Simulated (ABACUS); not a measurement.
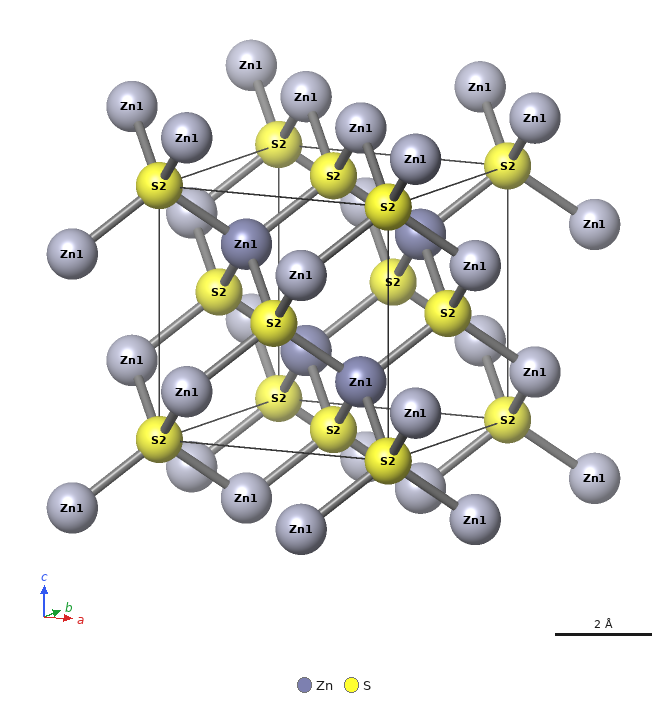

**Figure 1.** The input geometry (ball-and-stick view of the cell 4 times as large as that of the calculation, set on its symmetry axes, seen at an oblique angle; neighbours outside the cell are drawn fainter; atoms are numbered from 1 in the order of the input).

# Electronic-structure run of ZnS (part 1 of 2)

- system: ZnS (F-43m, 2 atoms in the cell)
- method: Kohn-Sham DFT of a periodic cell, rSCAN, SG15 ONCV 1.2 PBE, no spin polarisation (ABACUS 3.10.1)

The structure derives from an entry of the Crystallography Open Database.

## The input
```
INPUT_PARAMETERS
suffix              ZnS
calculation         scf
basis_type          pw
pseudo_dir          ./
latname             fcc
symmetry            1
dft_functional      MGGA_X_RSCAN+MGGA_C_RSCAN
ecutwfc             97
pseudo_rcut         10
nspin               1
nbands              23
ks_solver           dav
smearing_method     fd
smearing_sigma      0.00367493
scf_thr             1e-08
scf_nmax            100
mixing_type         broyden
mixing_beta         0.7
cal_force           1
cal_stress          1
mixing_tau          1
out_chg             1
kpar                4
```

## File STRU
```
ATOMIC_SPECIES
Zn 65.3800 Zn_ONCV_PBE-1.2.upf
S 32.0600 S_ONCV_PBE-1.2.upf

LATTICE_CONSTANT
10.2120799775

ATOMIC_POSITIONS
Direct

Zn
0.0
1
0.2500000000 0.2500000000 0.2500000000 1 1 1

S
0.0
1
0.0000000000 0.0000000000 0.0000000000 1 1 1
```

## File KPT
```
K_POINTS
0
Gamma
6 6 6 0 0 0
```

Run on 4 threads of Intel Xeon (Sapphire Rapids), 16 GiB of memory available, shared host.

Launch command:
```bash
OMP_NUM_THREADS=1 mpirun -np 4 abacus > log
```

## The program's output
```
ABACUS v3.10.1

               Atomic-orbital Based Ab-initio Computation at UStc

 ------------------------------------------------------------------------------------

 READING GENERAL INFORMATION
                           global_out_dir = OUT.ZnS/
                           global_in_card = INPUT
                               pseudo_dir = ./
                              orbital_dir =
                                    DSIZE = 4
                                    GSIZE = 1

 READING UNITCELL INFORMATION
                                    ntype = 2
                  lattice constant (Bohr) = 10.2121
              lattice constant (Angstrom) = 5.404

 READING ATOM TYPE 1
                               atom label = Zn
                      L=0, number of zeta = 1
                      L=1, number of zeta = 1
                      L=2, number of zeta = 1
             number of atom for this type = 1

 READING ATOM TYPE 2
                               atom label = S
                      L=0, number of zeta = 1
                      L=1, number of zeta = 1
                      L=2, number of zeta = 1
             number of atom for this type = 1

                        TOTAL ATOM NUMBER = 2
DIRECT COORDINATES
    atom                   x                   y                   z     mag                  vx                  vy                  vz
taud_Zn1            0.2500000000        0.2500000000        0.2500000000  0.0000        0.0000000000        0.0000000000        0.0000000000
taud_S1            0.0000000000        0.0000000000        0.0000000000  0.0000        0.0000000000        0.0000000000        0.0000000000

                          Volume (Bohr^3) = 266.246
                             Volume (A^3) = 39.4535

 Lattice vectors: (Cartesian coordinate: in unit of a_0)
                 -0.5                  +0                +0.5
                   +0                +0.5                +0.5
                 -0.5                +0.5                  +0
 Reciprocal vectors: (Cartesian coordinate: in unit of 2 pi/a_0)
                   -1                  -1                  +1
                   +1                  +1                  +1
                   -1                  +1                  -1
 The esolver type has been set to : ksdft_pw

                PAO radial cut off (Bohr) = 10

 Read in pseudopotential file is Zn_ONCV_PBE-1.2.upf
                     pseudopotential type = NC
          exchange-correlation functional = PBE
                 nonlocal core correction = 0
                        valence electrons = 20
                                     lmax = 2
                           number of zeta = 0
                     number of projectors = 6
                           L of projector = 0
                           L of projector = 0
                           L of projector = 1
                           L of projector = 1
                           L of projector = 2
                           L of projector = 2
 XC functional updated to : MGGA_X_RSCAN+MGGA_C_RSCAN
          exchange-correlation functional = MGGA_X_RSCAN+MGGA_C_RSCAN
                PAO radial cut off (Bohr) = 10

 Read in pseudopotential file is S_ONCV_PBE-1.2.upf
                     pseudopotential type = NC
          exchange-correlation functional = PBE
                 nonlocal core correction = 0
                        valence electrons = 6
                                     lmax = 1
                           number of zeta = 0
                     number of projectors = 4
                           L of projector = 0
                           L of projector = 0
                           L of projector = 1
                           L of projector = 1
 XC functional updated to : MGGA_X_RSCAN+MGGA_C_RSCAN
          exchange-correlation functional = MGGA_X_RSCAN+MGGA_C_RSCAN
     initial pseudo atomic orbital number = 0

 SETUP THE ELECTRONS NUMBER
            electron number of element Zn = 20
      total electron number of element Zn = 20
             electron number of element S = 6
       total electron number of element S = 6
            AUTOSET number of electrons:  = 26
                           occupied bands = 13
                                   NBANDS = 23
                                   NLOCAL = 18

%%%%%%%%%%%%%%%%%%%%%%%%%%%%%%%%%%%%%%%%%%%%%%%%%%%%%%%%%%%%%%%%%%%%%%%%%%%%%%%%%%%%%%%%%%%%%%%%%%%%%%%%%%
 Warning: the number of valence electrons in pseudopotential > 12 for Zn: [Ar] 3d10 4s2
 Pseudopotentials with additional electrons can yield (more) accurate outcomes, but may be less efficient.
 If you're confident that your chosen pseudopotential is appropriate, you can safely ignore this warning.
%%%%%%%%%%%%%%%%%%%%%%%%%%%%%%%%%%%%%%%%%%%%%%%%%%%%%%%%%%%%%%%%%%%%%%%%%%%%%%%%%%%%%%%%%%%%%%%%%%%%%%%%%%

 SETUP THE PLANE WAVE BASIS
 energy cutoff for charge/potential (unit:Ry) = 388
            fft grid for charge/potential = [ 45, 45, 45 ]
                        fft grid division = [ 1, 1, 1 ]
        big fft grid for charge/potential = [ 45, 45, 45 ]
                                     nbxx = 91125
                                     nrxx = 91125

 SETUP PLANE WAVES FOR CHARGE/POTENTIAL
                    number of plane waves = 34333
                         number of sticks = 1393

 PARALLEL PW FOR CHARGE/POTENTIAL
     PROC   COLUMNS(POT)             PW
        1           1393          34333
 --------------- sum -------------------
        1           1393          34333
                            number of |g| = 343
                                  max |g| = 1024
                                  min |g| = 0

----------- Double Check Mixing Parameters Begin ------------
mixing_type: broyden
mixing_beta: 0.7
mixing_gg0: 1
mixing_gg0_min: 0.1
mixing_ndim: 8
----------- Double Check Mixing Parameters End ------------

 LATTICE VECTORS: (CARTESIAN COORDINATE: IN UNIT OF A0)
                 -0.5                  +0                +0.5
                   +0                +0.5                +0.5
                 -0.5                +0.5                  +0
                       right hand lattice = 1
                                   NORM_A = 0.707107
                                   NORM_B = 0.707107
                                   NORM_C = 0.707107
                           ALPHA (DEGREE) = 60
                           BETA  (DEGREE) = 60
                           GAMMA (DEGREE) = 60

 The lattice vectors have been changed (STRU_SIMPLE.cif)

(for optimal symmetric configuration:)
                             BRAVAIS TYPE = 3
                     BRAVAIS LATTICE NAME = 03. Cubic F (face-centered)
                                    ibrav = 3
                                    IBRAV = 3
                                  BRAVAIS = FACE CENTERED CUBIC
                       LATTICE CONSTANT A = 1
Original cell was already a primitive cell.
                        ROTATION MATRICES = 48
              PURE POINT GROUP OPERATIONS = 24
                   SPACE GROUP OPERATIONS = 24
                                       C2 = 3
                                       C3 = 8
                                       C4 = 0
                                       C6 = 0
                                       S1 = 6
                                       S3 = 0
                                       S4 = 6
                                       S6 = 0
                              POINT GROUP = T_d
                                       C2 = 3
                                       C3 = 8
                                       C4 = 0
                                       C6 = 0
                                       S1 = 6
                                       S3 = 0
                                       S4 = 6
                                       S6 = 0
               POINT GROUP IN SPACE GROUP = T_d

 SETUP K-POINTS
                                    nspin = 1
                   Input type of k points = Monkhorst-Pack(Gamma)
                                   nkstot = 216
                       right hand lattice = 1
(for reciprocal lattice: )
                             BRAVAIS TYPE = 2
                     BRAVAIS LATTICE NAME = 02. Cubic I (body-centered)
                                    ibrav = 2
                       right hand lattice = 1
(for k-lattice: )
                             BRAVAIS TYPE = 2
                     BRAVAIS LATTICE NAME = 02. Cubic I (body-centered)
                                    ibrav = 2
                       right hand lattice = 1
                        ROTATION MATRICES = 48
                               nkstot_ibz = 16
K-POINTS REDUCTION ACCORDING TO SYMMETRY
     IBZ    DIRECT_X    DIRECT_Y    DIRECT_Z  WEIGHT  ibz2bz
       1  0.00000000  0.00000000  0.00000000  0.0046       0
       2  0.16666667  0.16666667  0.16666667  0.0370       1
       3  0.33333333  0.33333333  0.33333333  0.0370       2
       4  0.50000000  0.50000000  0.50000000  0.0185       3
       5  0.16666667  0.16666667  0.00000000  0.0278       7
       6  0.33333333  0.33333333  0.16666667  0.1111       8
       7  0.50000000  0.50000000  0.33333333  0.1111       9
       8  0.50000000  0.33333333  0.33333333  0.1111      10
       9  0.33333333  0.16666667  0.16666667  0.0556      11
      10  0.33333333  0.33333333  0.00000000  0.0278      14
      11  0.50000000  0.50000000  0.16666667  0.1111      15
      12 -0.33333333  0.33333333  0.33333333  0.0556      16
      13  0.50000000  0.50000000  0.00000000  0.0139      21
      14  0.50000000  0.33333333  0.16666667  0.1111      51
      15  0.50000000  0.33333333 -0.33333333  0.1111      52
      16  0.50000000  0.33333333 -0.16666667  0.0556      58

                               nkstot now = 16
[... K-POINTS DIRECT COORDINATES: 16 rows ...]

           k-point number in this process = 4
       minimum distributed K point number = 4
[... stars of the k points ...]

[... K-POINTS CARTESIAN COORDINATES: 4 rows ...]

[... K-POINTS DIRECT COORDINATES: 4 rows ...]

 SETUP PLANE WAVES FOR WAVE FUNCTIONS
     energy cutoff for wavefunc (unit:Ry) = 97
              fft grid for wave functions = [ 45, 45, 45 ]
                    number of plane waves = 5029
                         number of sticks = 379

 PARALLEL PW FOR WAVE FUNCTIONS
     PROC   COLUMNS(POT)             PW
        1            379           5029
 --------------- sum -------------------
        1            379           5029

 SETUP NONLOCAL PSEUDOPOTENTIALS IN PLANE WAVE BASIS
 Zn non-local projectors:
 projector 1 L=0
 projector 2 L=0
 projector 3 L=1
 projector 4 L=1
 projector 5 L=2
 projector 6 L=2
 S non-local projectors:
 projector 1 L=0
 projector 2 L=0
 projector 3 L=1
 projector 4 L=1
      TOTAL NUMBER OF NONLOCAL PROJECTORS = 26

 Init Non-Local PseudoPotential table :
 Init Non-Local-Pseudopotential done.

                                     npwx = 4315

 -------------------------------------------
 SELF-CONSISTENT
 -------------------------------------------
                                 init_chg = atomic

 PW ALGORITHM --------------- ION=   1  ELEC=   1--------------------------------

 Notice: Threshold on eigenvalues was too large.
 hsover_error=0.26 > DRHO=0.0763436
 Origin diag ethr = 0.01
 New diag ethr = 0.000293629

 Density error is 0.0750100432442
                          Error Threshold = 0.000293629402194
----------------------------------------------------------
     Energy           Rydberg                 eV
----------------------------------------------------------
 E_KohnSham     -421.0746802697      -5729.0149351958
 E_Harris       -425.1231099689      -5784.0966470580
 E_Fermi        0.5615877102         7.6407927858
----------------------------------------------------------
```
